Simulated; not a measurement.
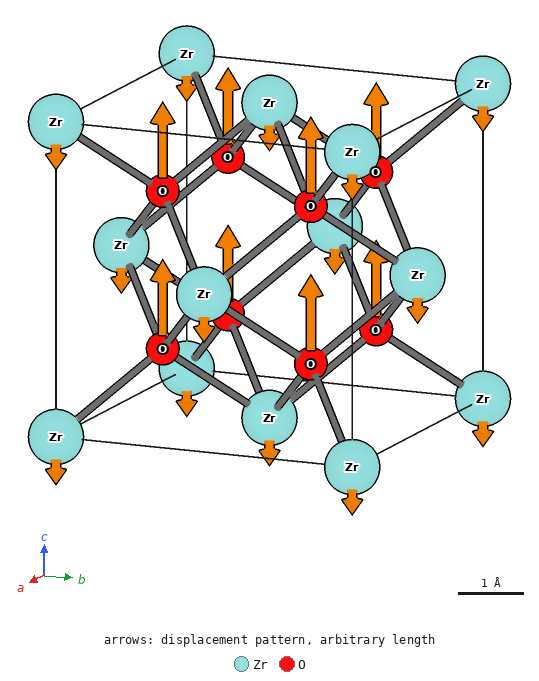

Normal modes of a crystal of ZrO2 relaxed at 4 GPa, space group Fm-3m (No. 225), at the zone centre. The optical levels lie at 263 (×3), 579 (×3) cm⁻¹. One mode is drawn. The orange arrows give the relative displacements of the atoms. Style: ball-and-stick. Shown: the conventional cell (4 times the calculation's cell), slightly off an axis. Lengths and directions refer to the drawn axes.

Computed with DFT PBEsol, scalar-relativistic, plane waves, PAW. Set-up: plane-wave cutoff 420 eV; k-point mesh 8 × 8 × 8; occupations fixed; target pressure 4 GPa; no spin polarisation.

Frequencies are those without the non-analytic (LO–TO) term.

To which level does it belong?

The level at 263 cm⁻¹. This is the T₁u mode (triply degenerate; one member of the set is drawn), the lowest optical level, infrared-active by symmetry. The O sublattice moves against the Zr sublattice, along c; the kinetic energy is shared as O 74 %, Zr 26 %. Its infrared intensity is 97 (D/Å)²/amu for the set. The value is the transverse one; the longitudinal partner lies at 661 cm⁻¹.

The PBEsol phonon run behind this took 21 s on one thread of Arm Neoverse V2, with a peak memory of 0.49 GiB. Command: `dft run input.yaml --threads 1 --pin off --max-ram 3072MiB --backend cpu --events-out ev --progress --plain --runs-dir out`. The host was shared with other jobs. The program was a development build.
